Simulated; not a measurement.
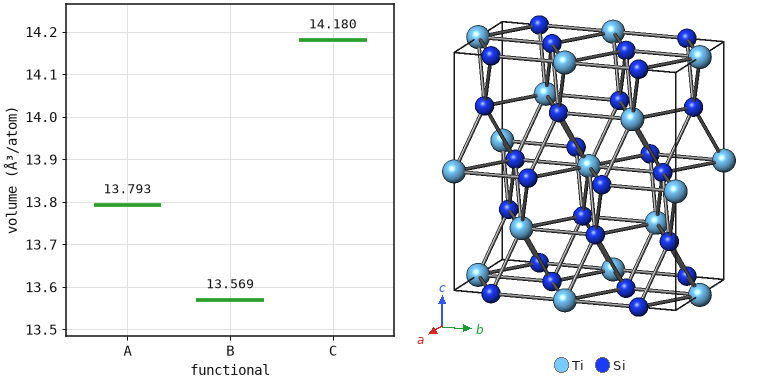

The plot gives the computed volume by functional for TiSi₂, space group Fddd (No. 70). The labels are replaced by letters. In alphabetical order the cases are: PBE; PBE+D3(BJ); PBEsol. The conventional cell is drawn beside the plot.

Starting cell:
```cif
data_structure
_symmetry_space_group_name_H-M 'P 1'
_symmetry_Int_Tables_number 1
_cell_length_a 5.9261
_cell_length_b 4.8842
_cell_length_c 4.7595
_cell_angle_alpha 75.818
_cell_angle_beta 53.042
_cell_angle_gamma 51.140
_cell_volume 83.76
loop_
_atom_site_label
_atom_site_type_symbol
_atom_site_fract_x
_atom_site_fract_y
_atom_site_fract_z
_atom_site_occupancy
Ti1 Ti 0.75000 0.75000 0.75000 1
Ti2 Ti 0.50000 0.50000 0.50000 1
Si1 Si 0.08300 0.41700 0.08300 1
Si2 Si 0.41700 0.08300 0.41700 1
Si3 Si 0.16700 0.83300 0.16700 1
Si4 Si 0.83300 0.16700 0.83300 1
```

How it was computed, with an electronic-structure code: volume and cell lengths of one structure relaxed by several density functionals; plane waves with PAW datasets, Γ-centred k mesh. All runs: no spin polarisation.

- occupations: Gaussian
- smearing width: 0.1 eV

The space group named is that of the starting cell.

**Which letter stands for which functional?**

A: PBEsol (13.8 Å³/atom); B: PBE+D3(BJ) (13.6 Å³/atom); C: PBE (14.2 Å³/atom).

Wall-clock times with 6 atoms in the input, where recorded: PBE cell relaxation, 71 s on 2 threads of Arm Neoverse V2; PBE+D3(BJ) cell relaxation, 75 s on 2 threads of Arm Neoverse V1; PBEsol cell relaxation, 78 s on 2 threads of Arm Neoverse V1. Each time covers all that its run computed. The hosts were shared, so the times are rough. The program was a development build.
